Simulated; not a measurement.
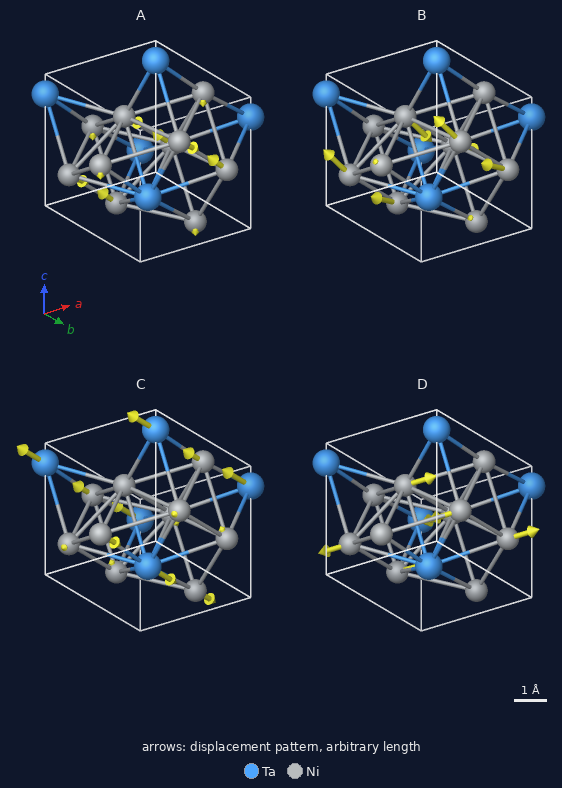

Four optical modes of a crystal of TaNi3 at the zone centre, in no order. The yellow arrows give the relative displacements of the atoms. The picture is a ball-and-stick view of the cell of the calculation, seen from a free direction.

Method: DFT PBE, scalar-relativistic, plane waves, PAW. Settings: plane-wave cutoff 420 eV; k-point mesh 10 × 8 × 8; occupations fermi dirac; smearing width 0.15 eV; no spin polarisation.

The frequencies depend somewhat on the k-mesh and the smearing.

Rank the modes by frequency, softest first.

Answer. C (108 cm⁻¹), B (144 cm⁻¹), D (221 cm⁻¹), A (254 cm⁻¹). C, B₃g: Atoms of one kind move against one another, with no net shift of any sublattice; the kinetic energy is shared as Ta 86 %, Ni 14 %. B, B₃g: The Ta atoms hardly move; atoms of one kind move against one another, with no net shift of any sublattice. D, B₁g: The Ta and Ni (2b) atoms stay at rest; all motion is along a; atoms of one kind move against one another, with no net shift of their sublattice. A, B₁u: The Ta atoms hardly move. The crystal is metallic in this run.

The PBE phonon run behind this took 18 min on 4 threads of Intel Xeon 6975P-C (Granite Rapids), with a peak memory of 4.6 GiB. The command was `dft run input.yaml --threads 4 --pin off --max-ram 8192MiB --backend cpu --events-out ev --progress --plain --runs-dir out`. The host was shared with other jobs. The program was a development build.
